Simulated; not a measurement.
Cell and atoms:

```xyz
12
Lattice="4.2205 0.0000 0.0000 -2.1103 3.6551 0.0000 0.0000 0.0000 20.7408" Properties=species:S:1:pos:R:3 pbc="T T T"
In    0.0000    2.4367    0.8745
Ga    2.1103    1.2184    4.3240
As    2.1103    1.2184    6.8071
As    0.0000    2.4367    3.5499
In    0.0000    0.0000    7.7881
Ga    0.0000    2.4367   11.2376
As    0.0000    2.4367   13.7207
As    0.0000    0.0000   10.4635
In    2.1103    1.2184   14.7017
Ga    0.0000    0.0000   18.1512
As    0.0000    0.0000   20.6343
As    2.1103    1.2184   17.3771
```

Question: Characterise the structure given above.

Answer: This is InGaAs$_{2}$. It is rhombohedral (trigonal R), space group R3m (No. 160). With Z = 3, the cell contains 3 In, 3 Ga, 6 As. Each In atom has four As in a tetrahedral arrangement at 2.63 to 2.68 Å around it. Each Ga atom is coordinated by four As in a tetrahedral arrangement at 2.48 to 2.56 Å. As takes two kinds of site: 3a with three In and one Ga in a tetrahedral arrangement (2.63 Å to In, 2.48 Å to Ga); 3a with three Ga and one In in a tetrahedral arrangement (2.56 Å to Ga, 2.68 Å to In). The bonds build a three-dimensional framework.

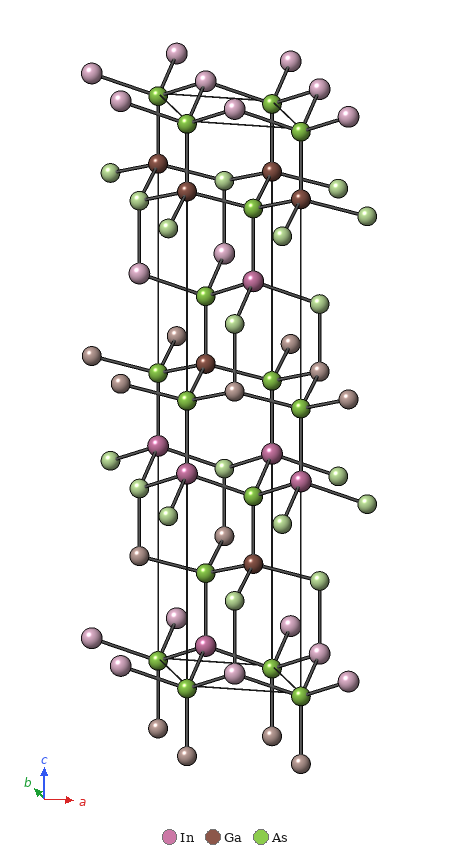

The figure gives a ball-and-stick picture of the atoms, viewed slightly off an axis. The conventional unit cell is outlined; an atom on or near a face, edge or corner is repeated at each equivalent position. Bonds that leave the box are completed with the atoms at their other ends, in fainter colours. Colours: indium pink, gallium brown, arsenic green.

Provenance: a structure listed in the Materials Project. It is drawn as it came out of a relaxation with the program, DFT PBE, scalar-relativistic, plane waves, PAW.

The PBE cell relaxation behind this (4 atoms in its input) needed 7.3 min on one thread of Intel Xeon at 2.5 GHz (Skylake/Cascade Lake), with a peak memory of 0.8 GiB. The command was `dft run input.yaml --threads 1 --pin off --max-ram 2560MiB --backend cpu --events-out ev --progress --plain --runs-dir out`. The host was shared with other jobs. The program was a development build.
